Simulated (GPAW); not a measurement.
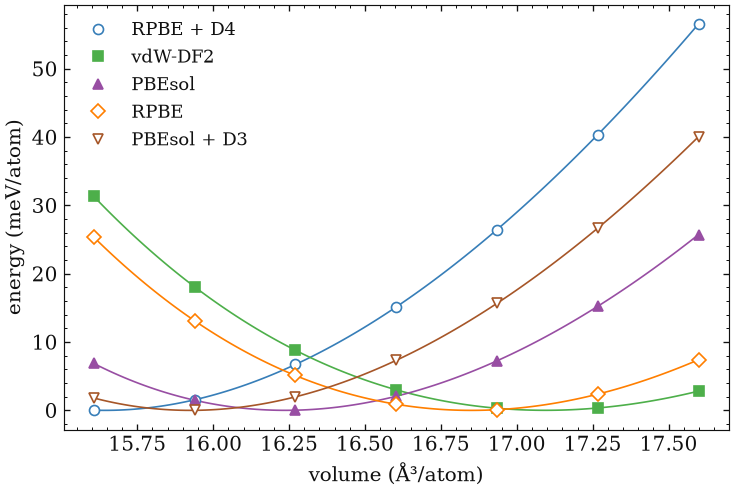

Energy against volume, with one curve for each functional, for Al (space group Fm-3m).

Settings that differ: RPBE + D4: potentials GPAW-PAW-data-sets-(gpaw-data-1.2.1); vdW-DF2: potentials GPAW-PAW-data-sets-(gpaw-data-1.2.1); PBEsol: potentials PAW-data-sets-made-by gpaw-setup-for-the-functional; RPBE: potentials GPAW-PAW-data-sets-(gpaw-data-1.2.1); PBEsol + D3: potentials PAW-data-sets-made-by gpaw-setup-for-the-functional.

The fitted equilibrium volumes, smallest first, are RPBE + D4 15.643, PBEsol + D3 15.925, PBEsol 16.237, RPBE 16.850, vdW-DF2 17.094 Å³/atom. The fitted bulk moduli, smallest first, are vdW-DF2 64.1, RPBE 77.2, PBEsol 83.6, PBEsol + D3 87.9, RPBE + D4 91.7 GPa.

Method: PAW DFT in plane waves, on a grid or in atomic orbitals, no spin polarisation; energies at scaled volumes of the given cell, shape and fractions fixed, counted from the fit's minimum, third-order Birch-Murnaghan fit (GPAW 26.7.0). All runs: no spin polarisation.

| setting | value |
| --- | --- |
| k mesh | 11×11×11 |
| occupations | Fermi–Dirac |
| smearing width | 0.05 eV |
| wave cutoff | 600 eV |

Caveats: the fit and the printed pressures may not fully agree, or the minimum may lie near the end of the range (RPBE + D4).

Wall times: vdW-DF2 equation of state, 20 s; RPBE+D4 equation of state, 20 s; PBEsol equation of state, 30 s; RPBE equation of state, 31 s; PBEsol+D3 equation of state, 32 s. They ran on one thread of various AMD EPYC and Arm Neoverse processors. The times give a sense of scale, and aren't a controlled comparison. The hosts were shared with other jobs, which can slow a run.
